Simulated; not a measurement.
Run report: HfSiO4, band-structure calculation (part 2 of 2)

Continued. System: HfSiO4 (I4₁/amd, 12 atoms in the cell). Method: DFT, PBE with spin-orbit coupling, plane waves, PAW; cutoff 420 eV, 6×6×6 k-mesh, fixed occupations. The structure derives from an entry of the Crystallography Open Database. The geometry comes from this level: r2SCAN.

Geometry of the input (Å; fractional positions):
```
-3.2908  3.2908  2.9858
3.2908  -3.2908  2.9858
3.2908  3.2908  -2.9858
Hf 0.7500  0.2500  0.5000
Hf 0.0000  0.0000  0.0000
Si 0.2500  0.7500  0.5000
Si 0.5000  0.5000  0.0000
O  0.1353  0.3199  0.8154
O  0.0699  0.7545  0.6846
O  0.5045  0.3199  0.1846
O  0.0699  0.3853  0.3154
O  0.6147  0.9301  0.6846
O  0.6801  0.8647  0.1846
O  0.2455  0.9301  0.3154
O  0.6801  0.4955  0.8154
```

Output, continued
```
  k-point 0: bands = ["-50.2230", "-50.2230", "-50.2145", "-50.2145", "-24.6098", "-24.6098", "-24.5557", "-24.5557", "-17.0927", "-17.0927", "-16.9966", "-16.9966", "-16.9322", "-16.9322", "-16.8369", "-16.8369", "-9.1596", "-9.1596", "-8.1269", "-8.1269", "-7.3124", "-7.3124", "-7.1823", "-7.1823", "-6.7395", "-6.7395", "-6.7350", "-6.7350", "-6.7022", "-6.7022", "-6.5374", "-6.5374", "-1.0545", "-1.0545", "-1.0491", "-1.0491", "-1.0483", "-1.0483", "-1.0425", "-1.0425", "-1.0303", "-1.0303", "-1.0295", "-1.0295", "0.6693", "0.6693", "0.6746", "0.6746", "0.6838", "0.6838", "0.6940", "0.6940", "0.6954", "0.6954", "0.6956", "0.6956", "0.6981", "0.6981", "0.7055", "0.7055", "2.3454", "2.3454", "3.9517", "3.9517", "4.2292", "4.2292", "4.6725", "4.6725", "4.7447", "4.7447", "5.4869", "5.4869", "5.7303", "5.7303", "5.9390", "5.9390", "6.7244", "6.7244", "6.8705", "6.8705", "6.9813", "6.9813", "7.1321", "7.1321", "7.5221", "7.5221", "7.6573", "7.6573", "8.4249", "8.4249", "8.4778", "8.4778", "9.2081", "9.2081", "9.2200", "9.2200", "9.2454", "9.2454", "9.2801", "9.2801", "9.4503", "9.4503", "9.4779", "9.4779", "9.5181", "9.5181", "10.0218", "10.0218", "15.8325", "15.8325", "16.0279", "16.0279", "16.1198", "16.1198", "16.2416", "16.2416", "16.4927", "16.4927", "17.0052", "17.0052", "17.4330", "17.4330"]
  k-point 1: bands = ["-50.2225", "-50.2225", "-50.2150", "-50.2150", "-24.6063", "-24.6063", "-24.5594", "-24.5594", "-17.0838", "-17.0838", "-17.0002", "-17.0002", "-16.9297", "-16.9297", "-16.8477", "-16.8477", "-9.0603", "-9.0603", "-8.1408", "-8.1408", "-7.2737", "-7.2737", "-7.1563", "-7.1563", "-6.8108", "-6.8108", "-6.7794", "-6.7794", "-6.7369", "-6.7369", "-6.6162", "-6.6162", "-1.0559", "-1.0559", "-1.0503", "-1.0503", "-1.0476", "-1.0476", "-1.0421", "-1.0421", "-1.0345", "-1.0345", "-1.0297", "-1.0297", "0.6681", "0.6681", "0.6723", "0.6723", "0.6805", "0.6805", "0.6892", "0.6892", "0.6934", "0.6934", "0.6951", "0.6951", "0.6965", "0.6965", "0.7075", "0.7075", "2.5778", "2.5778", "4.1260", "4.1260", "4.4000", "4.4000", "4.6525", "4.6525", "4.7280", "4.7280", "5.6960", "5.6960", "5.8915", "5.8915", "6.1189", "6.1189", "6.2592", "6.2592", "6.5147", "6.5147", "7.1622", "7.1622", "7.2884", "7.2884", "7.4523", "7.4523", "7.4837", "7.4837", "8.4319", "8.4319", "8.5305", "8.5305", "9.0106", "9.0106", "9.1329", "9.1329", "9.2018", "9.2018", "9.2097", "9.2097", "9.2588", "9.2588", "9.3524", "9.3524", "9.4956", "9.4956", "9.9066", "9.9066", "15.7215", "15.7215", "15.8470", "15.8470", "16.0876", "16.0876", "16.3871", "16.3871", "16.6958", "16.6958", "17.0298", "17.0298", "17.3526", "17.3526"]
  k-point 2: bands = ["-50.2209", "-50.2209", "-50.2166", "-50.2166", "-24.5966", "-24.5966", "-24.5695", "-24.5695", "-17.0608", "-17.0608", "-17.0119", "-17.0119", "-16.9207", "-16.9207", "-16.8740", "-16.8740", "-8.7949", "-8.7949", "-8.2273", "-8.2273", "-7.1698", "-7.1698", "-7.0883", "-7.0883", "-6.9388", "-6.9388", "-6.9049", "-6.9049", "-6.8355", "-6.8355", "-6.7701", "-6.7701", "-1.0579", "-1.0579", "-1.0534", "-1.0534", "-1.0460", "-1.0460", "-1.0415", "-1.0415", "-1.0388", "-1.0388", "-1.0337", "-1.0337", "0.6650", "0.6650", "0.6688", "0.6688", "0.6699", "0.6699", "0.6822", "0.6822", "0.6945", "0.6945", "0.6956", "0.6956", "0.6972", "0.6972", "0.7065", "0.7065", "3.1824", "3.1824", "4.4038", "4.4038", "4.6371", "4.6371", "4.8319", "4.8319", "4.8963", "4.8963", "5.6985", "5.6985", "5.8416", "5.8416", "5.9832", "5.9832", "6.3194", "6.3194", "6.4435", "6.4435", "6.9419", "6.9419", "7.1237", "7.1237", "7.4519", "7.4519", "7.7399", "7.7399", "7.9928", "7.9928", "8.5196", "8.5196", "8.7332", "8.7332", "8.7738", "8.7738", "8.9214", "8.9214", "9.1199", "9.1199", "9.1700", "9.1700", "9.2670", "9.2670", "9.4324", "9.4324", "9.6372", "9.6372", "15.5293", "15.5293", "15.5818", "15.5818", "16.1623", "16.1623", "16.4261", "16.4261", "16.8149", "16.8149", "17.0912", "17.0912", "17.5524", "17.5524"]
  k-point 29: bands = ["-50.2187", "-50.2187", "-50.2187", "-50.2187", "-24.5833", "-24.5833", "-24.5833", "-24.5833", "-17.0509", "-17.0509", "-17.0509", "-17.0509", "-16.8825", "-16.8825", "-16.8825", "-16.8825", "-8.5859", "-8.5859", "-8.5859", "-8.5859", "-7.3478", "-7.3478", "-7.3478", "-7.3478", "-6.7550", "-6.7550", "-6.7550", "-6.7550", "-6.6128", "-6.6128", "-6.6128", "-6.6128", "-1.0543", "-1.0543", "-1.0543", "-1.0543", "-1.0443", "-1.0443", "-1.0443", "-1.0443", "-1.0328", "-1.0328", "-1.0328", "-1.0328", "0.6742", "0.6742", "0.6742", "0.6742", "0.6782", "0.6782", "0.6782", "0.6782", "0.6926", "0.6926", "0.6926", "0.6926", "0.7030", "0.7030", "0.7030", "0.7030", "3.1327", "3.1327", "3.1327", "3.1327", "4.8154", "4.8154", "4.8154", "4.8154", "5.2386", "5.2386", "5.2386", "5.2386", "6.3269", "6.3269", "6.3269", "6.3269", "6.9658", "6.9658", "6.9658", "6.9658", "7.0571", "7.0571", "7.0571", "7.0571", "8.0712", "8.0712", "8.0712", "8.0712", "8.2310", "8.2310", "8.2310", "8.2310", "8.5519", "8.5519", "8.5519", "8.5519", "8.6753", "8.6753", "8.6753", "8.6753", "8.9446", "8.9446", "8.9446", "8.9446", "9.1640", "9.1640", "9.1640", "9.1640", "16.2145", "16.2145", "16.2145", "16.2145", "16.5874", "16.5874", "16.5874", "16.5874", "16.9816", "16.9816", "16.9816", "16.9816", "17.4593", "17.4593"]
```

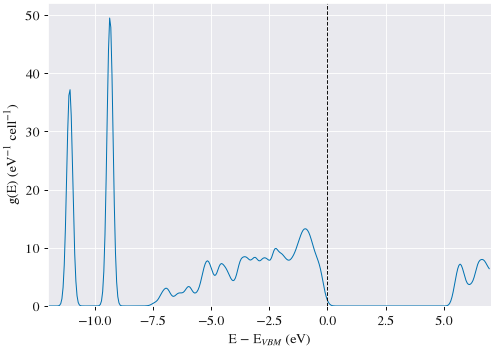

Figure 1. Density of states (the curve is built from the levels of the k mesh with Gaussians 0.3 eV wide, which also blur the band edges), with energies from the valence-band top. There is a gap of 5.43 eV on the k-point mesh. Small ripples come from the finite k-point mesh.

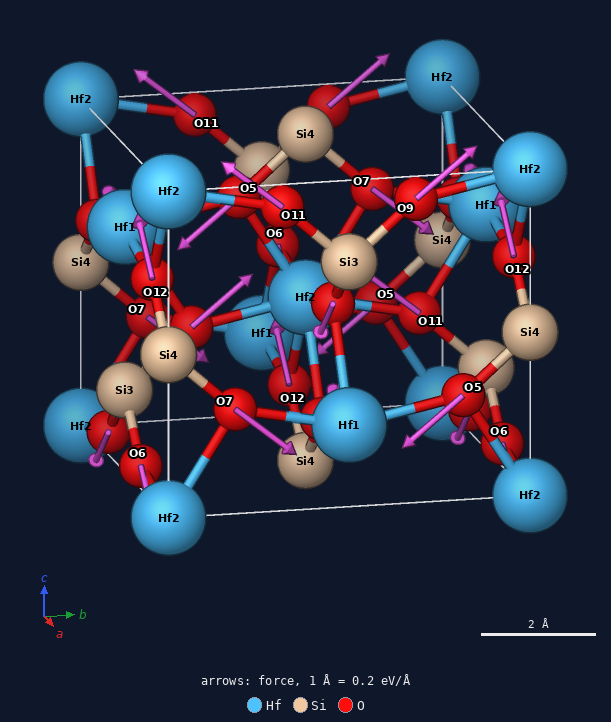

Figure 2. Forces on the atoms as pink arrows (ball-and-stick view of the cell 2 times as large as that of the calculation, set on its symmetry axes, seen slightly off an axis; atoms are numbered from 1 in the order of the input). The largest act on all 8 O atoms (0.29 eV/Å). The geometry is not a stationary point of this energy.

Results in brief

| quantity | value |
| --- | --- |
| outcome | converged |
| space group (tolerance 0.01 Å) | I4₁/amd (141) |
| electrons treated | 108 |
| free energy | −37308.9184 eV |
| Fermi energy | 10.022 eV |
| gap on the k-point mesh | 5.43 eV |
| net moment of the cell | 0.00 μB |
| integrated absolute moment | 0.00 μB |
| pressure | 6.22 GPa |
| largest force (length of the vector) | 0.290 eV/Å |
| hardware | 4 threads of Arm Neoverse V1, 24 GiB of memory available, shared host |
| wall time | 73 s (CPU time 4.8 min) |
| peak memory | 1.7 GiB |

The cell is under a pressure of 6.2 GPa at this level, so it is not at its volume of zero pressure.
